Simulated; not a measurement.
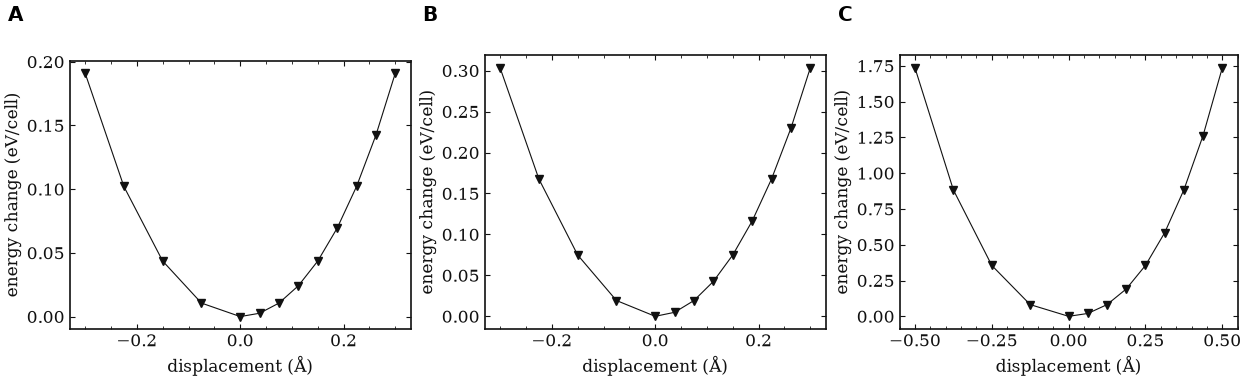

Each panel shows the energy change against displacement for one of these solids: ZnAu, Pm-3m (No. 221), 15.6 Å³/atom, moved element Au, direction [0.70711, -0.70711, 0.0]; ZrB, Fm-3m (No. 225), 12.6 Å³/atom, moved element Zr, direction [0.0, 1.0, 0.0]; ZrC, Fm-3m (No. 225), 13.0 Å³/atom, moved element Zr, direction [0.70711, -0.70711, 0.0].

How it was computed, with an electronic-structure code: all atoms of one element of a crystal moved along a line, all else fixed, by plane-wave density functional theory with PAW datasets, free energies less that of the undisturbed cell, pressure positive in compression; scalar-relativistic. Level: PBE, no spin polarisation.

**Match the panels to the solids.**

A is ZnAu (energy change from 0.0000 eV/cell to 0.1911 eV/cell); B is ZrC (energy change from 0.0000 eV/cell to 0.3034 eV/cell); C is ZrB (energy change from 0.00 eV/cell to 1.74 eV/cell).

For ZnAu, limits of the calculation: reference crystal is not relaxed.

For ZrB, limits of the calculation: reference crystal is not relaxed.

For ZrC, limits of the calculation: reference crystal is not relaxed.

Run times: 27 of the runs behind this (PBE single point; inputs of 2 atoms) took 3.9 to 47 s of wall time each (median 17 s), on one thread of Arm Neoverse V1 or Arm Neoverse V2. The hosts were shared, so the times are rough. The program was a development build.
